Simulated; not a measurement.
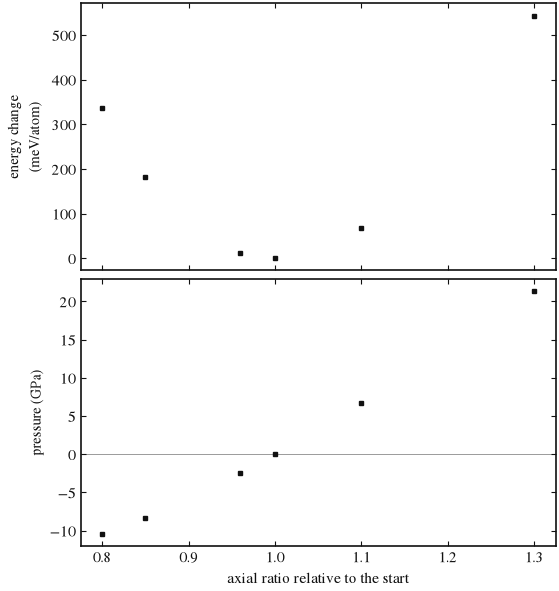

The picture above shows the energy change and pressure against relative axial ratio for Al₂O₃, space group P-6m2 (No. 187).

Structure:
```yaml
crystal:
  lattice:
    - [2.85567, 0.00000, 0.00000]
    - [-1.42783, 2.47308, 0.00000]
    - [0.00000, 0.00000, 7.66129]
  atoms:
    - { symbol: Al, position: [0.00000, 0.00000, 0.18094] }
    - { symbol: Al, position: [0.00000, 0.00000, 0.81906] }
    - { symbol: O, position: [0.33333, 0.66667, 0.26801] }
    - { symbol: O, position: [0.66667, 0.33333, 0.00000] }
    - { symbol: O, position: [0.33333, 0.66667, 0.73199] }
```

How it was computed, with an electronic-structure code: deformation of a crystal at fixed volume, lengths along the axis scaled against those across it, fractional coordinates fixed, by plane-wave density functional theory with PAW datasets, free energies less that of the undisturbed cell, pressure positive in compression; scalar-relativistic. Level: r2SCAN, no spin polarisation.

```csv
setting,value
wave cutoff,500 eV
k mesh,12×12×4
occupations,Gaussian
smearing width,0.05 eV
k shift,"(0, 0, 0) (mesh steps)"
start,relaxed
path,axial
axis direction,"(0, 0, 1) (Cartesian unit vector)"
```

The points at relative axial ratio 0.92, 1.05 and 1.20 are left out of the plot. What values does the calculation give there?

```tsv
axial ratio relative to the start	energy change (meV/atom)	pressure (GPa)
0.92	49	-4.8
1.05	18	3.2
1.20	257	13.8
```

Keep in mind: the atomic fractions, and in a volume scan the shape, are frozen while scaling, which makes layered, chain and framework solids too stiff.

Timing: 9 of the runs behind this (r2SCAN single point; inputs of 5 atoms) took 19 to 33 s of wall time each (median 21 s), on one thread of Intel Xeon at 2.5 GHz (Skylake/Cascade Lake). Launch command: `dft run input.yaml --threads 1 --pin off --max-ram 2560MiB --backend cpu --events-out ev --progress --plain --runs-dir out`. The hosts were shared, and the program was a development build.
